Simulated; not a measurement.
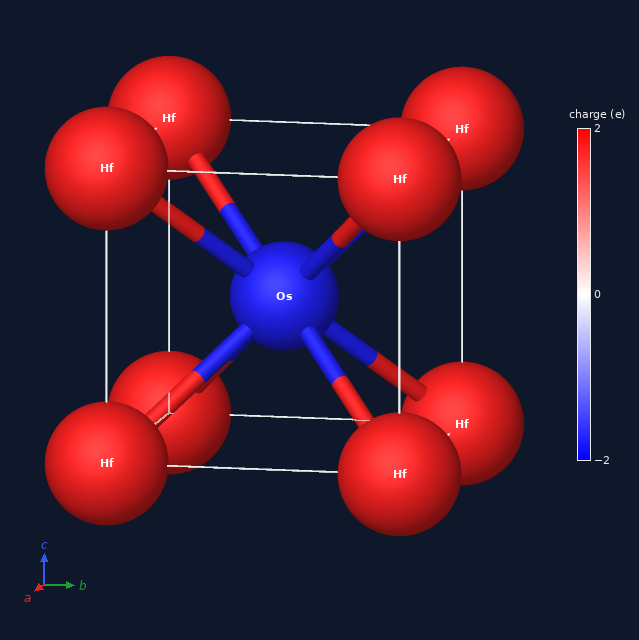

Crystal structure, ball-and-stick style, seen slightly off an axis. The lines enclose the simulation cell; boundary atoms appear with their images. The atoms of this HfOs cell are coloured by their Bader charge.

Setup: DFT, PAW plane waves, r2SCAN; a kinetic-energy cutoff of 500 eV, k-point mesh 10×10×10, Fermi-Dirac smearing of 0.051 eV, no spin polarisation.

Question: Interpret the colouring.

Answer: Most positive: Hf; most negative: Os. Charges: about Hf +1.7 e; Os -1.7 e.

About the cell: it is a structure as deposited in the Crystallography Open Database, scaled to 102.4 % of the listed volume, and it is unrelaxed. A calculation with the program used it as input.

At this level of theory the cell isn't at rest (stretched, at -4 GPa), so its distances can differ from those at equilibrium, the more so the softer the solid.

Time and hardware: the run behind this (2 atoms in its input) took 20 s of wall time on one thread (processor not recorded). The program was a development build.
